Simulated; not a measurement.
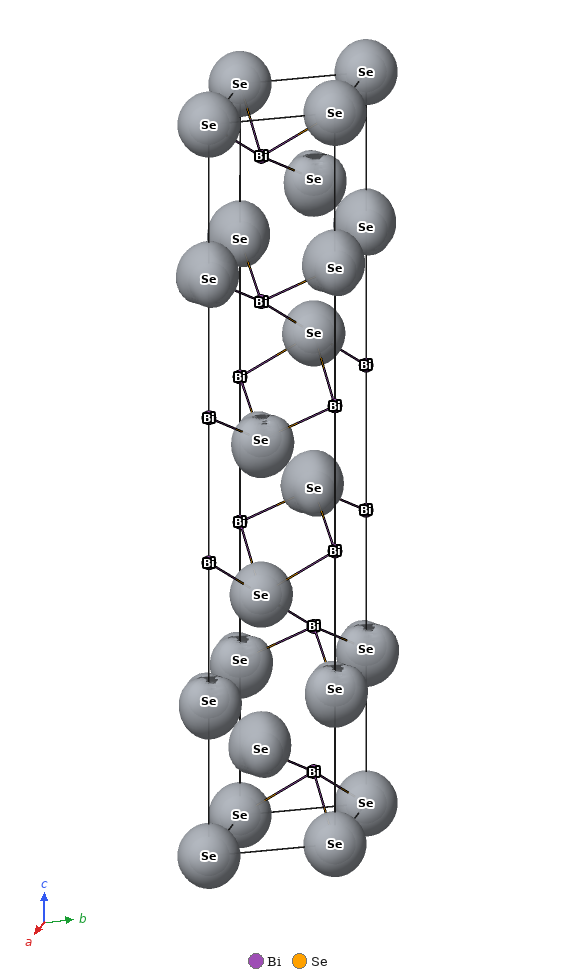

The picture shows: Bi2Se3. Isosurface of the electron localisation function at 0.75 (grey), seen slightly off an axis. Core shells and regions of very low density are left out. Sticks mark near contacts.

Space group R-3m.

Computed with DFT PBEsol, scalar-relativistic, plane waves, PAW.

Input

```
crystal:
  lattice:
    - [2.1868138458, 1.2625575625, 8.56518796]
    - [-2.1868138458, 1.2625575625, 8.56518796]
    - [0.0, -2.5251151251, 8.56518796]
  atoms:
    - { symbol: Bi, position: [0.4008, 0.4008, 0.4008] }
    - { symbol: Bi, position: [0.5992, 0.5992, 0.5992] }
    - { symbol: Se, position: [0.0, 0.0, 0.0] }
    - { symbol: Se, position: [0.2117, 0.2117, 0.2117] }
    - { symbol: Se, position: [0.7883, 0.7883, 0.7883] }
basis:
  ecutwfc: 420
kpoints:
  mp_grid: { grid: [12, 12, 12] }
hamiltonian:
  xc: pbesol
scf:
  occupations: { method: gaussian, width: 0.03 }
output:
  forces: true
  stress: true
  eigenvalues: true
  write_density: true
  write_potential: true
  elf: true
  volumetric_format: npy
```

Launched as:

```sh
dft run input.yaml --threads 1 --pin off --max-ram 2560MiB --backend cpu --events-out ev --progress --plain --runs-dir out
```

Below, planes, directions and counts refer to the conventional cell (a = 4.37 Å, b = 4.37 Å, c = 25.70 Å, α = 90.00°, β = 90.00°, γ = 120.00°).

> What do the ELF domains correspond to?

The surface consists of nine regions wrapped around Se (the valence shell of each), counted in one cell of 15 atoms. Any copies at cell faces, edges or corners count once.

Values along some short contacts:
Bi–Se (2.88 Å): the ELF is about 0.45 at the midpoint and 0.35 at its lowest between the atoms. Bi–Se (3.06 Å): the ELF is about 0.30 at the midpoint.

> Metal or insulator at this level of theory?

It is metallic or semimetallic at this level of theory: no gap opens.

The PBEsol single point behind this (5 atoms in its input) needed 34 s of wall time on one thread of AMD EPYC 9R45 (Zen 5), with a peak memory of 1 GiB. The host was shared, so the time is rough. The program was a development build.
